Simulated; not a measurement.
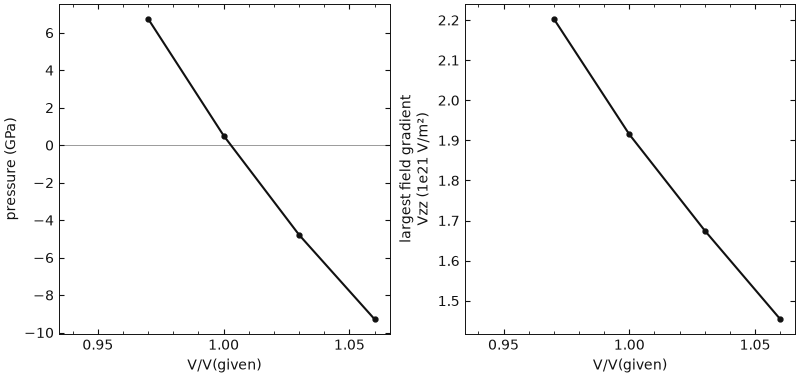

The picture above shows the pressure and largest field gradient Vzz against V/V(given) for TiRh, space group P4/mmm (No. 123).

Cell as given: a = 2.988 Å, b = 2.988 Å, c = 3.350 Å, α = 90.00°, β = 90.00°, γ = 90.00°; 2 atoms.

Calculation: periodic Kohn-Sham DFT of a crystal at fixed atoms, scaled to the stated factor times the given cell; pressure positive in compression. Level: PBE.

```
       setting            value
        method  frozen-core PAW
    relativity           scalar
        k mesh         14×14×12
   occupations      Fermi–Dirac
smearing width          0.05 eV
   wave cutoff           420 eV
       PAW set           soft_2
```

V(given) is 14.95 Å³/atom.

The point at V/V(given) 0.941 is left out of the plot. What does the calculation give there?

| V/V(given) | pressure (GPa) | largest field gradient Vzz (1e21 V/m²) |
| --- | --- | --- |
| 0.941 | 13.9 | 2.532 |

Caveats: field gradient without spin-orbit coupling on heavy atoms; no gap: field gradients move with the k mesh; the atomic fractions, and in a volume scan the shape, are frozen while scaling, which makes layered, chain and framework solids too stiff.

Run times: 5 timed runs behind this (inputs of 2 atoms) needed 4.5 to 15 s of wall time each (median 5.5 s), on one thread (processor not recorded). The program was a development build.
